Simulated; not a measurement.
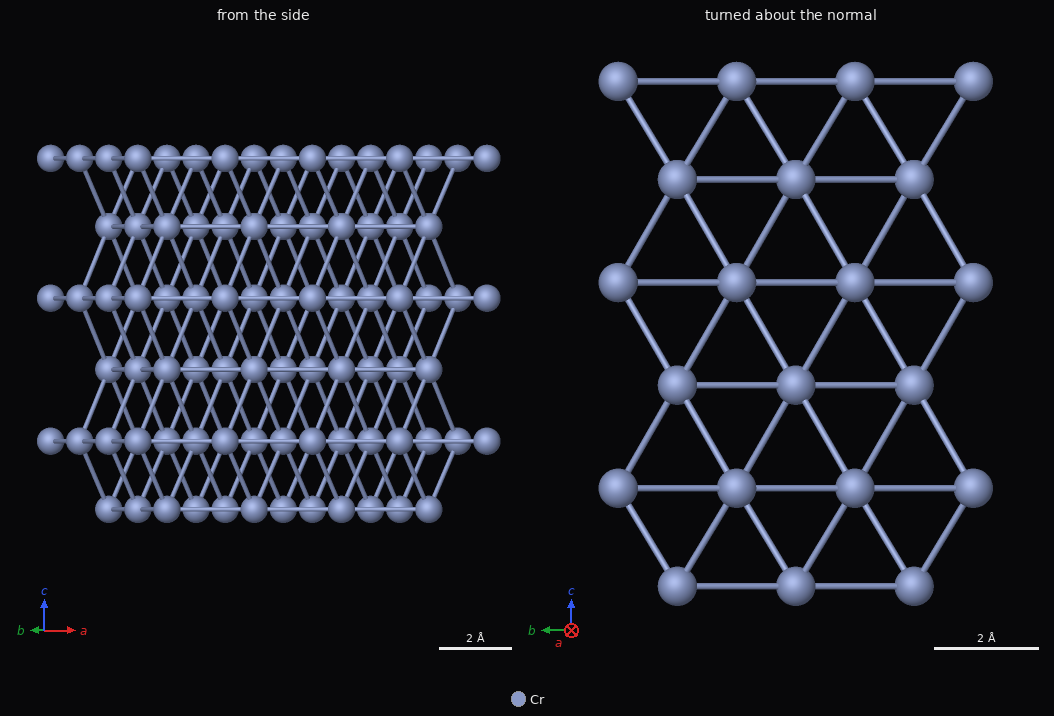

A ball-and-stick picture of a periodic slab, seen from the side and turned about the normal. The surface normal points up in side views; the vacuum is left out. 4×3 cells are drawn in the plane, with atoms at the edges repeated.

The cell holds 6 Cr. The slab was cut from bulk Cr (Im-3m).

Q: Give the thickness from the bottom atom to the top atom.

A: About 10 Å from the lowest to the highest atom.

Q: State the number of planes and their content from above.

A: Six planes: Cr / Cr / Cr / Cr / Cr / Cr.

Q: Which crystal face is exposed?

A: (1 1 0).

Electronic-structure method: DFT PBEsol, scalar-relativistic, plane waves, PAW. Parameters: a plane-wave cutoff of 420 eV, k-points on a 15×15×1 grid, Gaussian smearing of 0.1 eV, no spin polarisation (a spin-restricted run, not always the ground state).

Q: How large is the work function at the top and at the bottom?

A: 4.92 eV on both faces.

Provenance: a structure based on an entry of the Crystallography Open Database, from which, or from its relaxed cell, a slab was cut. The atoms were relaxed in a fixed cell with DFT PBEsol, scalar-relativistic, plane waves, PAW.

Time and hardware: the PBEsol relaxation behind this (6 atoms in its input) took 2.7 min of wall time on one thread (processor not recorded). The program was a development build.
